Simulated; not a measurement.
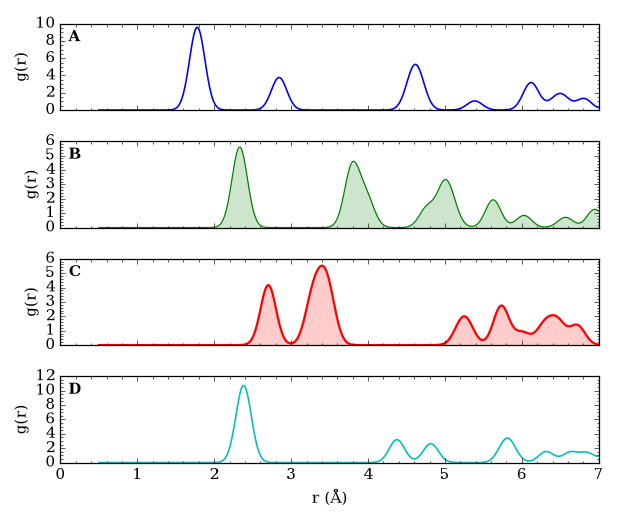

Calculated partial radial distribution functions of NaIO₂F₂, each distance broadened by a Gaussian of σ = 0.10 Å. It is based on a calculation's input based on an entry of the Crystallography Open Database (the cell may be rescaled by a few per cent).

```yaml
crystal:
  lattice:
    - [7.01738, 0.00000, 0.00000]
    - [0.00000, 7.36659, 0.00000]
    - [0.00000, 0.00000, 7.44437]
  atoms:
    - { symbol: I, position: [0.50000, 0.03831, 0.25000] }
    - { symbol: I, position: [0.50000, 0.96169, 0.75000] }
    - { symbol: Na, position: [0.00000, 0.00000, 0.00000] }
    - { symbol: Na, position: [0.00000, 0.00000, 0.50000] }
    - { symbol: O, position: [0.50000, 0.18810, 0.06120] }
    - { symbol: O, position: [0.50000, 0.81190, 0.56120] }
    - { symbol: O, position: [0.50000, 0.81190, 0.93880] }
    - { symbol: O, position: [0.50000, 0.18810, 0.43880] }
    - { symbol: F, position: [0.21080, 0.03720, 0.25000] }
    - { symbol: F, position: [0.78920, 0.96280, 0.75000] }
    - { symbol: F, position: [0.21080, 0.96280, 0.75000] }
    - { symbol: F, position: [0.78920, 0.03720, 0.25000] }
    - { symbol: I, position: [0.00000, 0.53831, 0.25000] }
    - { symbol: I, position: [0.00000, 0.46169, 0.75000] }
    - { symbol: Na, position: [0.50000, 0.50000, 0.00000] }
    - { symbol: Na, position: [0.50000, 0.50000, 0.50000] }
    - { symbol: O, position: [0.00000, 0.68810, 0.06120] }
    - { symbol: O, position: [0.00000, 0.31190, 0.56120] }
    - { symbol: O, position: [0.00000, 0.31190, 0.93880] }
    - { symbol: O, position: [0.00000, 0.68810, 0.43880] }
    - { symbol: F, position: [0.71080, 0.53720, 0.25000] }
    - { symbol: F, position: [0.28920, 0.46280, 0.75000] }
    - { symbol: F, position: [0.71080, 0.46280, 0.75000] }
    - { symbol: F, position: [0.28920, 0.53720, 0.25000] }
```

Question: The panels are unlabelled. Name the pair for each.

Answer: panel A is I–O (first distance 1.79 Å); panel B is Na–O (first distance 2.34 Å); panel C is O–F (first distance 2.71 Å); panel D is Na–F (first distance 2.39 Å).

Question: Tabulate the first and second shells, merging distances less than 0.12 Å apart and averaging over sites.

Answer:
```tsv
pair	first shell (Å)	neighbours in it	second shell (Å)	neighbours in the second
I–O	1.79	2 O per I	2.85	2
Na–O	2.34	2 O per Na	3.80	4
O–F	2.71	2 F per O	3.28	2
Na–F	2.39	4 F per Na	4.38	4
```

The calculation behind this (12 atoms in its input) needed 2.8 min of wall time on 2 threads of Intel Xeon Platinum 8375C (Ice Lake), with a peak memory of 0.57 GiB. The command was `dft run input.yaml --threads 2 --pin off --max-ram 2560MiB --backend cpu --events-out ev --progress --plain --runs-dir out`. The host was shared, so the time is rough. The program was a development build.
